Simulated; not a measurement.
# Run report: SnSe, geometry relaxation (part 2 of 2)

The same run, continued: SnSe (8 atoms in the cell); DFT PBE+D3(BJ), scalar-relativistic, plane waves, PAW, no spin polarisation; cutoff 420 eV, 4×8×8 k-mesh, Gaussian smearing of 0.02 eV. The structure derives from an entry of the Crystallography Open Database.

Geometry of the input (Å; fractional positions):
```
11.4881  0.0000  0.0000
0.0000  4.1704  0.0000
0.0000  0.0000  4.3857
Sn 0.1180  0.2500  0.0951
Sn 0.3820  0.7500  0.5951
Sn 0.6180  0.2500  0.4049
Sn 0.8820  0.7500  0.9049
Se 0.3571  0.2500  0.0222
Se 0.1429  0.7500  0.5222
Se 0.8571  0.2500  0.4778
Se 0.6429  0.7500  0.9778
```

## Output, continued
```
--- Stress (GPa, compression-positive) ---
        0.024234      -0.000000      -0.000000
       -0.000000      -0.004125       0.000000
       -0.000000       0.000000      -0.020482
  P = ⅓ Tr σ = -0.0001 GPa (-0.001 kbar)
--- Band table (eV; the first three rows and the last of 75) ---
  k-point 0: bands = ["-38.1237", "-38.1236", "-38.1236", "-38.1235", "-38.1221", "-38.1221", "-38.1220", "-38.1219", "-38.1065", "-38.1064", "-38.1064", "-38.1063", "-38.1040", "-38.1039", "-38.1039", "-38.1037", "-38.0989", "-38.0989", "-38.0987", "-38.0986", "-12.1123", "-12.0993", "-12.0978", "-12.0941", "-12.0922", "-12.0888", "-12.0876", "-12.0846", "-12.0806", "-12.0796", "-12.0779", "-12.0775", "-12.0655", "-12.0609", "-12.0481", "-12.0409", "-12.0387", "-12.0328", "-12.0245", "-12.0160", "-4.5595", "-4.1892", "-3.5433", "-3.0177", "2.0833", "3.2638", "3.6295", "4.2516", "4.4323", "5.8520", "5.8607", "5.9893", "6.3950", "6.4241", "6.9244", "7.4005", "7.6608", "7.9783", "8.5543", "8.6983", "9.8399", "12.2399", "12.4192", "12.4318", "12.6265", "12.7527", "13.5652", "13.8084", "13.9010", "14.0547", "14.6055", "15.1296"]
  k-point 1: bands = ["-38.1237", "-38.1236", "-38.1236", "-38.1235", "-38.1221", "-38.1221", "-38.1220", "-38.1219", "-38.1065", "-38.1064", "-38.1064", "-38.1063", "-38.1040", "-38.1039", "-38.1039", "-38.1037", "-38.0989", "-38.0988", "-38.0987", "-38.0986", "-12.1114", "-12.0983", "-12.0979", "-12.0935", "-12.0931", "-12.0904", "-12.0867", "-12.0850", "-12.0804", "-12.0795", "-12.0781", "-12.0754", "-12.0647", "-12.0611", "-12.0482", "-12.0405", "-12.0393", "-12.0333", "-12.0242", "-12.0163", "-4.4899", "-4.1261", "-3.5249", "-3.0265", "1.8259", "3.0821", "3.2973", "3.9738", "4.3636", "5.9120", "5.9680", "6.3711", "6.4925", "6.8911", "7.0032", "7.4743", "7.7085", "8.3014", "8.3951", "8.7349", "9.8599", "11.6603", "12.2673", "12.4788", "12.4877", "12.6589", "13.3599", "13.6106", "13.6775", "13.7929", "14.5377", "14.6917"]
  k-point 2: bands = ["-38.1237", "-38.1236", "-38.1236", "-38.1236", "-38.1221", "-38.1221", "-38.1220", "-38.1219", "-38.1065", "-38.1064", "-38.1064", "-38.1063", "-38.1040", "-38.1039", "-38.1038", "-38.1037", "-38.0989", "-38.0988", "-38.0987", "-38.0987", "-12.1090", "-12.0984", "-12.0960", "-12.0953", "-12.0934", "-12.0921", "-12.0861", "-12.0856", "-12.0821", "-12.0787", "-12.0760", "-12.0708", "-12.0636", "-12.0614", "-12.0480", "-12.0408", "-12.0395", "-12.0343", "-12.0232", "-12.0172", "-4.2939", "-3.9481", "-3.5005", "-3.0723", "1.3474", "2.4451", "2.7108", "3.4872", "4.5080", "6.1999", "6.2751", "6.7684", "6.9735", "7.1964", "7.3160", "7.8023", "8.0835", "8.1831", "8.6621", "8.9381", "10.1604", "10.6634", "11.3737", "11.5178", "12.2550", "12.3668", "12.7246", "12.7911", "13.6770", "13.8865", "14.0100", "14.4598"]
  k-point 74: bands = ["-38.1237", "-38.1237", "-38.1237", "-38.1237", "-38.1219", "-38.1219", "-38.1219", "-38.1219", "-38.1064", "-38.1064", "-38.1064", "-38.1064", "-38.1039", "-38.1039", "-38.1039", "-38.1039", "-38.0987", "-38.0987", "-38.0987", "-38.0987", "-12.1130", "-12.1130", "-12.1130", "-12.1130", "-12.0846", "-12.0846", "-12.0846", "-12.0846", "-12.0721", "-12.0721", "-12.0721", "-12.0721", "-12.0491", "-12.0491", "-12.0491", "-12.0491", "-12.0281", "-12.0281", "-12.0281", "-12.0281", "-3.2014", "-3.2014", "-3.2014", "-3.2014", "2.5747", "2.5747", "2.5747", "2.5747", "4.5464", "4.5464", "4.5464", "4.5464", "5.4223", "5.4223", "5.4223", "5.4223", "7.6748", "7.6748", "7.6748", "7.6748", "11.6852", "11.6852", "11.6852", "11.6852", "14.1469", "14.1469", "14.1469", "14.1469", "15.8299", "15.8299", "15.8299", "15.8299"]
--- Relaxed structure (2 steps of the walk, 2 accepted, 1 SCFs on fresh bases) ---
  F+E_penalty+E_count = -45979.51723526 eV   max|allowed force component| = 4.857e-3 eV/Å   (the final SCF, on the basis selected at the relaxed cell)
  cell:  # Å, volume = 209.8845 Å³
    - [11.481616872022755, -7.4432828980130675e-34, 1.1164924347019603e-33]
    - [-2.702061579595685e-34, 4.167510622942109, -1.2611618266896889e-19]
    - [4.2622894100782495e-34, -1.3262556607114133e-19, 4.386323155395037]
  atoms:
    - { symbol: Sn, position: [0.1176252655133578, 0.25, 0.09534160922661629] }
    - { symbol: Sn, position: [0.3823747344866422, 0.75, 0.5953416092266163] }
    - { symbol: Sn, position: [0.6176252655133578, 0.25, 0.4046583907733838] }
    - { symbol: Sn, position: [0.8823747344866423, 0.75, 0.9046583907733838] }
    - { symbol: Se, position: [0.35698250089291467, 0.25, 0.02303340173915727] }
    - { symbol: Se, position: [0.14301749910708547, 0.75, 0.5230334017391572] }
    - { symbol: Se, position: [0.8569825008929146, 0.25, 0.4769665982608428] }
    - { symbol: Se, position: [0.6430174991070855, 0.75, 0.9769665982608429] }
```

## Trajectory as extended XYZ (Å, eV, eV/Å), 3 frames, from step=1 to step=3
```
8
Lattice="11.4881 0.0000 0.0000 0.0000 4.1704 0.0000 0.0000 0.0000 4.3857" Properties=species:S:1:pos:R:3:forces:R:3 step=1 energy=-45979.51720 pressure_GPa=-0.00
Sn    1.3553    1.0426    0.4169   -0.0071   0.0000  -0.0047
Sn    4.3887    3.1278    2.6098    0.0071   0.0000  -0.0047
Sn    7.0994    1.0426    1.7759   -0.0071   0.0000   0.0047
Sn   10.1328    3.1278    3.9687    0.0071   0.0000   0.0047
Se    4.1025    1.0426    0.0976    0.0000   0.0000   0.0061
Se    1.6416    3.1278    2.2904    0.0000   0.0000   0.0061
Se    9.8465    1.0426    2.0953    0.0000   0.0000  -0.0061
Se    7.3856    3.1278    4.2881    0.0000   0.0000  -0.0061
8
Lattice="11.4816 0.0000 0.0000 0.0000 4.1675 0.0000 0.0000 0.0000 4.3863" Properties=species:S:1:pos:R:3:forces:R:3 step=2 energy=-45979.51727 pressure_GPa=-0.00
Sn    1.3505    1.0419    0.4182    0.0035   0.0000   0.0041
Sn    4.3903    3.1256    2.6114   -0.0035   0.0000   0.0041
Sn    7.0913    1.0419    1.7750    0.0035   0.0000  -0.0041
Sn   10.1311    3.1256    3.9681   -0.0035   0.0000  -0.0041
Se    4.0987    1.0419    0.1010    0.0019   0.0000  -0.0049
Se    1.6421    3.1256    2.2942   -0.0019   0.0000  -0.0049
Se    9.8395    1.0419    2.0921    0.0019   0.0000   0.0049
Se    7.3829    3.1256    4.2853   -0.0019   0.0000   0.0049
8
Lattice="11.4816 0.0000 0.0000 0.0000 4.1675 0.0000 0.0000 0.0000 4.3863" Properties=species:S:1:pos:R:3:forces:R:3 step=3 energy=-45979.51723 pressure_GPa=-0.00
Sn    1.3505    1.0419    0.4182    0.0035   0.0000   0.0041
Sn    4.3903    3.1256    2.6114   -0.0035   0.0000   0.0041
Sn    7.0913    1.0419    1.7750    0.0035   0.0000  -0.0041
Sn   10.1311    3.1256    3.9681   -0.0035   0.0000  -0.0041
Se    4.0987    1.0419    0.1010    0.0019   0.0000  -0.0049
Se    1.6421    3.1256    2.2942   -0.0019   0.0000  -0.0049
Se    9.8395    1.0419    2.0921    0.0019   0.0000   0.0049
Se    7.3829    3.1256    4.2853   -0.0019   0.0000   0.0049
```

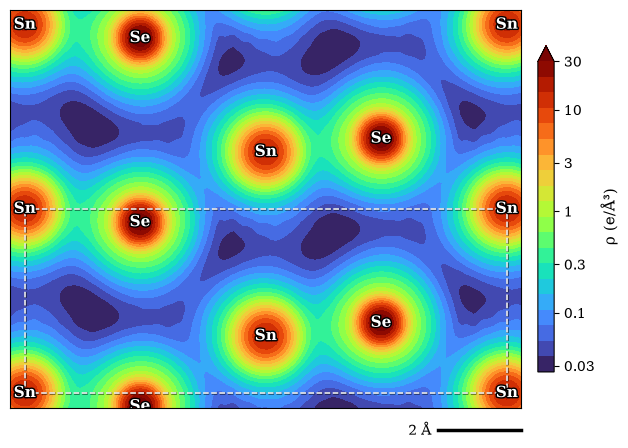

**Figure 1.** Valence charge density (pseudo) on the (010) plane of the conventional cell. Atoms in the plane: Sn and Se. Sn–Se (2.77 Å): the density is about 0.35 e/Å³ at the midpoint. Away from the nuclei the density in this plane falls to 0.03 e/Å³ at its lowest. The plotted fields are those of the smooth pseudo-waves, so they aren't physical inside the PAW spheres.

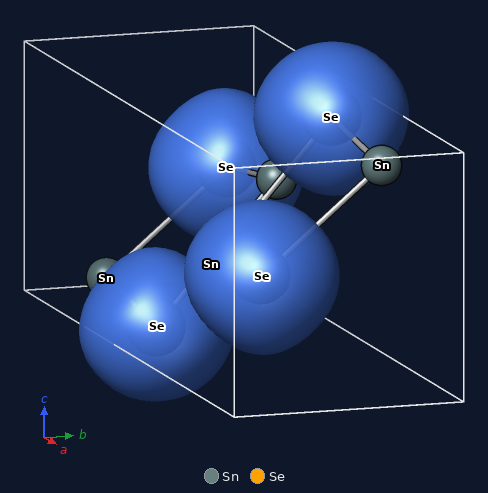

**Figure 2.** Isosurface of the ELF at 0.6 (blue), seen slightly off an axis. Only the valence region is drawn (cores and ρ < 0.01 e/Å³ removed). Sticks mark near contacts. The outline is the cell set on symmetry axes. Along the contacts the grid gives the following. Sn–Se (2.77 Å): the ELF is about 0.55 at the midpoint. Sn–Se (2.82 Å): the ELF peaks at about 0.80 in the valence shell of Se, 0.8 Å from its nucleus, and drops to about 0.25 between the two atoms.

## Results in brief

| quantity | value |
| --- | --- |
| outcome | converged |
| space group (tolerance 0.01 Å) | Pnma (62) |
| electrons treated | 120 |
| free energy | −45979.5172 eV |
| Fermi energy | 9.557 eV |
| gap on the k-point mesh | 0.57 eV |
| pressure | 0.00 GPa |
| final volume | 209.88 Å³ |
| largest force (length of the vector) at the end | 0.005 eV/Å |
| final cell | a = 11.482 Å, b = 4.168 Å, c = 4.386 Å, α = 90.00°, β = 90.00°, γ = 90.00° |
| wall time | 3 min (CPU time 5.8 min) |
| peak memory | 1.1 GiB |
